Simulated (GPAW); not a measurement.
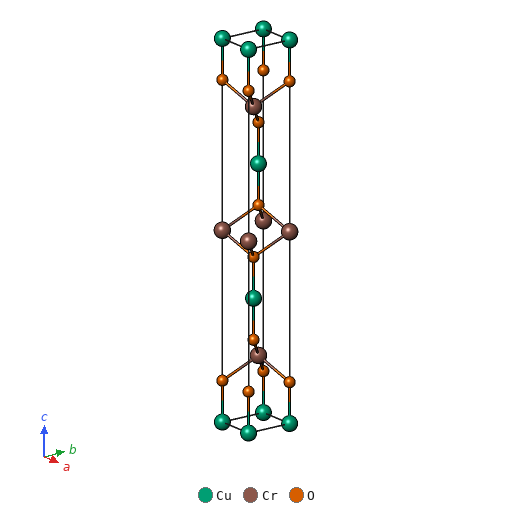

System: CrCuO₂, space group R-3m (No. 166). The picture shows the conventional cell.

Input of the run:
```
from ase import Atoms
from ase.eos import EquationOfState
from ase.io import Trajectory
from ase.units import GPa
from ase.parallel import parprint
from gpaw import GPAW, PW

atoms = Atoms(['Cu', 'Cr', 'O', 'O'],
              cell=[[1.4867, 0.8583466452, 5.7],
                    [-1.4867, 0.8583466452, 5.7],
                    [0.0, -1.7166932904, 5.7]],
              scaled_positions=[[0.0, 0.0, 0.0],
                                [0.5, 0.5, 0.5],
                                [0.89208, 0.89208, 0.89208],
                                [0.10792, 0.10792, 0.10792]],
              pbc=True)
atoms.set_initial_magnetic_moments([0.6, 3.0, 0.0, 0.0])

traj = Trajectory('eos.traj', 'w')
volumes, energies = [], []
for x in [0.94, 0.96, 0.98, 1.0, 1.02, 1.04, 1.06]:
    a = atoms.copy()
    a.set_cell(atoms.cell * x**(1 / 3), scale_atoms=True)
    calc = GPAW(mode=PW(800),
                xc='PBE',
                kpts={'size': (7, 7, 7), 'gamma': True},
                occupations={'name': 'fermi-dirac', 'width': 0.05},
                nbands=30,
                convergence={'density': 1e-05, 'energy': 1e-05},
                maxiter=150,
                txt=f'eos-{x:.2f}.txt')
    a.calc = calc
    energies.append(a.get_potential_energy(force_consistent=True))
    volumes.append(a.get_volume())
    p = -a.get_stress()[:3].mean() / GPa
    calc.write(f'eos-{x:.2f}.gpw')
    traj.write(a)
    parprint(f'{x:.2f} {volumes[-1]:10.4f} A^3 {energies[-1]:14.6f} eV {p:9.3f} GPa', flush=True)

v0, e0, B = EquationOfState(volumes, energies, eos='birchmurnaghan').fit()
parprint(f'V0 = {v0:.4f} A^3, E0 = {e0:.6f} eV, B0 = {B / GPa:.2f} GPa')
```

Command:
```bash
OMP_NUM_THREADS=1 mpirun -n 4 gpaw python run.py
```

Computed with GPAW 26.7.0: PAW DFT in plane waves, on a grid or in atomic orbitals, collinear spins; energies at scaled volumes of the given cell, shape and fractions fixed, counted from the fit's minimum, third-order Birch-Murnaghan fit. Level: PBE, collinear spin.

- k mesh: 7×7×7
- occupations: Fermi–Dirac
- smearing width: 0.05 eV
- potentials: GPAW PAW data sets (gpaw data 1.2.1)
- wave cutoff: 800 eV
- program settings: basis pw

What does the calculation give for the energy and pressure against volume? The volume takes the values 10.26, 10.47, 10.69, 10.91, 11.13, 11.35, 11.57 Å³/atom.

A third-order Birch–Murnaghan fit gives V0 = 11.34 Å³/atom, B0 = 174 GPa and B′ = 4.6. The energy is 68.23 meV/atom at volume 10.26 Å³/atom and 2.31 meV/atom at 11.57 Å³/atom; the lowest computed point is at volume 11.35 Å³/atom (0.00 meV/atom), in a single well. The pressure falls from 21.59 GPa at volume 10.26 Å³/atom to −3.73 GPa at 11.57 Å³/atom, and changes sign near 11.31 Å³/atom.

```
volume (Å³/atom)  energy (meV/atom)  pressure (GPa)
           10.26              68.23           21.59
           10.47              41.88           16.14
           10.69              22.56           11.25
           10.91               9.61            6.87
           11.13               2.25            2.95
           11.35               0.00           -0.57
           11.57               2.31           -3.73
```

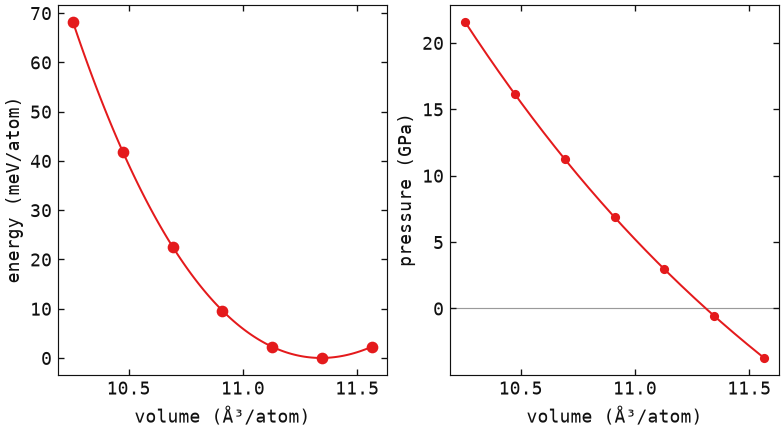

Caveats: the atomic fractions, and in a volume scan the shape, are frozen while scaling, which makes layered, chain and framework solids too stiff.

Timing: the PBE equation of state behind this (4 atoms in its input) took 18 min (wall time) on 4 MPI ranks of Intel Xeon Platinum 8488C (Sapphire Rapids). The host was shared, so the time is rough.
